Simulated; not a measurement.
## Energy of AlNi along a shift of atoms along one path

System: AlNi (Imma, 4 atoms in the cell).
Method: DFT PBEsol, scalar-relativistic, plane waves, PAW, no spin polarisation.

The 7 runs differ only in the geometry, by a shift of atoms along one path in a fixed cell. The shift s is measured from run 4: Al1 moves along the Cartesian direction (0.71, 0.71, 0.00), and Al2 with it in fixed proportion. The structure derives from an entry of the Crystallography Open Database.

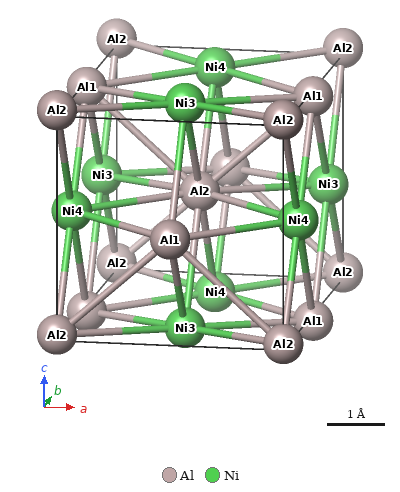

Figure 1. The structure of run 4 (ball-and-stick view of the cell 2 times as large as that of the calculation, set on its symmetry axes, seen slightly off an axis; atoms are numbered from 1 in the order of the input).

## Input of run 4
```yaml
crystal:
  lattice:
    - [-2.862165552, 0.0, -2.862165552]
    - [0.0, -2.862165552, -2.862165552]
    - [-2.862165552, -2.862165552, 0.0]
  atoms:
    - { symbol: Al, position: [0.5, 0.5, 0.4722065298] }
    - { symbol: Al, position: [0.0, 0.0, 0.0277934702] }
    - { symbol: Ni, position: [0.25, 0.25, 0.25] }
    - { symbol: Ni, position: [0.75, 0.75, 0.75] }
basis:
  ecutwfc: 420
kpoints:
  mp_grid: { grid: [18, 18, 18] }
hamiltonian:
  xc: pbesol
scf:
  occupations: { method: gaussian, width: 0.15 }
output:
  forces: true
  stress: true
  eigenvalues: true
```

Command:
```bash
dft run input.yaml --threads 2 --pin off --max-ram 5120MiB --backend cpu --events-out ev --progress --plain --runs-dir out
```

Run 3 differs from it as follows:
```diff
-    - { symbol: Al, position: [0.5, 0.5, 0.4722065298] }
-    - { symbol: Al, position: [0.0, 0.0, 0.0277934702] }
+    - { symbol: Al, position: [0.5, 0.5, 0.4814710199] }
+    - { symbol: Al, position: [0.0, 0.0, 0.0185289801] }
```

## Results, with one run withheld

```tsv
run	shift s of Al1 (Å)	free energy per atom, from the lowest run given (meV)	pressure (GPa)	force along the path (eV/Å)
1	−0.4125	244.97	10.03	8.003
2	−0.2625	29.63	2.49	3.642
3	−0.0375	?	?	?
4	0.0000	0.00	1.41	−2.687
5	0.0750	68.43	3.89	−4.644
6	0.1125	116.89	5.61	−5.702
7	0.1500	175.54	7.65	−6.821
```

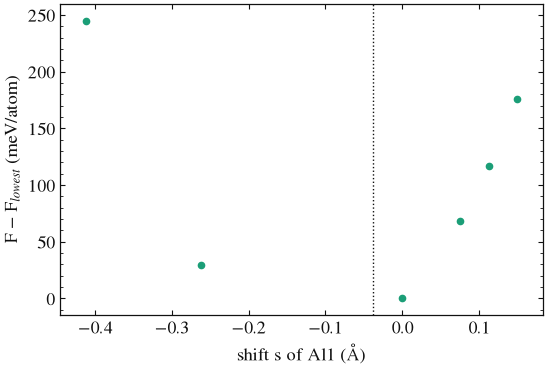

Figure 2. Free energy per atom of the runs given; the dotted line marks run 3.

Fit the runs given and predict run 3.

A cubic polynomial in the coordinate, fitted to the 6 runs given, misses them by at most 1.11 meV per atom. With x = s + 0.0563, it reads F = −31.019 + 355.23 x + 3133.4 x² − 107.73 x³ (meV per atom). At run 3 it gives −23.23 meV per atom, and the run itself gives −20.86. The slope of the fit gives a force −dF/ds of −1.892 eV/Å along the path (summed over the atoms that move), and the printed forces give −1.769 eV/Å. The fit has its minimum at s = −0.1128 Å. So low a polynomial doesn't follow these energies more closely.

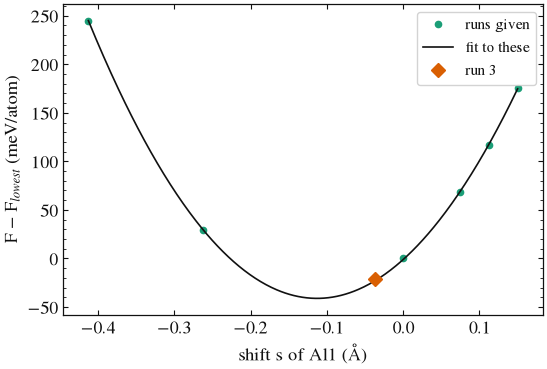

Figure 3. The fit and the withheld run.

## Output, shortened to warnings, some set-up lines, iterations and results (run 3)
```
Basis set: ecut = 420 eV, 941 PW (Γ), exchange–correlation on 60×60×60 points (8 copies of the dense FFT grid, shifted against one another)
Symmetry: 8 space group operations
k-points: 865 of 5832
Initial density: superposition of atomic densities (neutral atoms: chi_scale 0, normalization atom), corrected by the library's trained network
[...]
SCF iter   1: F=—  HF=-12661.683848 eV  |F-HF|=—  |Δ(HF+E_count)|=         —  Δρ=1.87e-2  dr2=9.44e-2  ethr=1.77e-3  ⟨swp⟩=5.2  Hψ=96469  notcnv=0
SCF iter   2: F=—  HF=-12661.670841 eV  |F-HF|=—  |Δ(HF+E_count)|=   1.30e-2  Δρ=3.75e-3  dr2=4.45e-3  ethr=2.25e-4  ⟨swp⟩=2.9  Hψ=42638  notcnv=0  defer=297
SCF iter   3: F=—  HF=-12661.670281 eV  |F-HF|=—  |Δ(HF+E_count)|=   5.59e-4  Δρ=1.05e-3  dr2=4.46e-4  ethr=1.06e-5  ⟨swp⟩=1.0  Hψ=22082  notcnv=0  defer=298
SCF iter   4: F=—  HF=-12661.670184 eV  |F-HF|=—  |Δ(HF+E_count)|=   9.71e-5  Δρ=1.45e-4  dr2=5.35e-6  ethr=1.06e-6  ⟨swp⟩=2.2  Hψ=33861  notcnv=0  defer=300
SCF iter   5: F=—  HF=-12661.670192 eV  |F-HF|=—  |Δ(HF+E_count)|=   7.52e-6  Δρ=3.84e-5  dr2=7.51e-7  ethr=1.27e-8  ⟨swp⟩=2.0  Hψ=35207  notcnv=0  defer=300
SCF iter   6: F=-12661.670192 eV  HF=-12661.670192 eV  |F-HF|=3.09e-8  |Δ(HF+E_count)|=   2.29e-7  Δρ=8.77e-6  dr2=4.40e-8  ethr=2.38e-10  ⟨swp⟩=4.3  Hψ=95460  notcnv=0
SCF 1 converged in 6 iterations: F = -12661.670192 eV  dr2 = 4.40e-8
SCF converged after 6 iterations
Free energy (F): -12661.670192 eV
Harris-Foulkes:  -12661.670192 eV  (|F-HF|=3.09e-8)
Internal energy: -12661.652379 eV  (E = F + TS)
E sigma→0 (E₀):  -12661.661285 eV
Entropy (-TS):   -0.017813 eV (-4.453 meV/atom)
Fermi energy:    14.185741 eV
--- Per-component energies (eV) ---
  E_band       = -663.410049
  E_kinetic    = 624.445860
  E_local      = -8839.287260  (includes V_loc(G=0)·N_el)
  E_nonlocal   = 1297.484398
  E_hartree    = 3801.001563
  E_xc         = -251.872667
  E_vxc        = -282.353690  (∫ρ·V_xc dr)
  E_paw        = -4105.616977  (= ΣΔE_a)
  E_vpaw       = -1065.718363  (= ΣTr[D̂ρ^β])
  E_aug_tail   = 0.000781  (compensation charges beyond the density's cutoff)
  E_ewald      = -5188.240934
  E_core_change = 0.432856  (= ΣΔE_core)
  E_smearing   = -0.017813  (= −TS)
  E_closure    = -0.000000  (closes the sum)
  Σ components = -12661.670192   (vs F -12661.670192, Δ=0.00e0)
--- Forces (eV/Å), atoms counted from 1 ---
  atom   1  Al    -0.62554346    -0.62554346     0.00000000
  atom   2  Al     0.62554346     0.62554346     0.00000000
  atom   3  Ni    -0.00000000    -0.00000000     0.00000000
  atom   4  Ni    -0.00000000    -0.00000000     0.00000000
  max |Σ_I F_I| component: 1.11e-16 eV/Å
--- Stress (GPa, compression-positive) ---
        0.732540       0.319949       0.000000
        0.319949       0.732540       0.000000
        0.000000      -0.000000       0.439562
  P = ⅓ Tr σ = 0.6349 GPa (6.349 kbar)
```

Notes: The run has no spin polarisation, so a magnetic state may lie lower.

Timing: 7 timed runs behind this (PBEsol single point; inputs of 4 atoms) needed 21 s of wall time each, on 2 threads of Arm Neoverse V2. The hosts were shared, so the times are rough. The program was a development build.
